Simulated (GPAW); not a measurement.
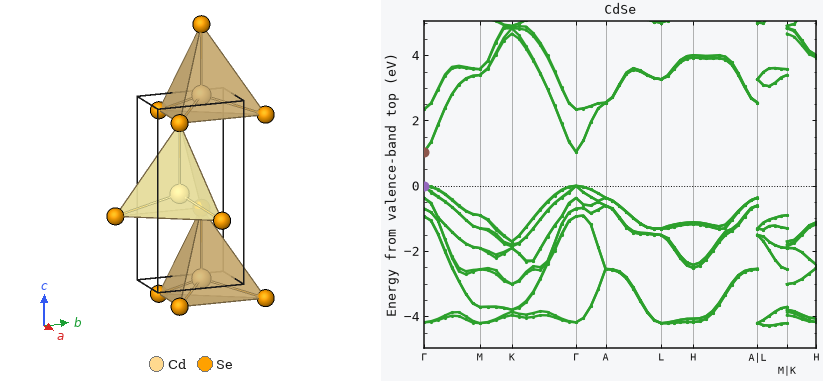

What does this figure show?

Band structure of wurtzite CdSe, space group P6_3mc (No. 186), 4 atoms in the cell (a = 4.300 Å, c = 7.020 Å (hexagonal axes)), beside the structure. Method: OLYP, PAW data sets generated in the run's folder for this functional, spin-orbit coupling, no magnetisation, 5×5×3 k mesh, 600 eV cutoff, Fermi-Dirac smearing of 0.05 eV (GPAW). Energies are counted from the top of the valence band.

The material is gapped. The gap along this path is 1.04 eV and direct: both edges lie at Γ. The top valence band spans 1.7 eV and the lowest conduction band 3.6 eV. The direct gaps are 4.58 eV at L, 1.04 eV at Γ and 2.91 eV at A.

Spin-orbit coupling was added after a scalar SCF, so levels and gaps hold it while energy, forces, pressure and moments don't. This program's spin-orbit splittings come out too wide for heavy elements. LDA, GGA and most meta-GGA functionals understate gaps. The cell is at 5 GPa in this functional.

Time and hardware: the OLYP band structure behind this (4 atoms in its input) needed 84 s of wall time on one thread of Intel Xeon Platinum 8375C (Ice Lake). The host was shared, so the time is rough.
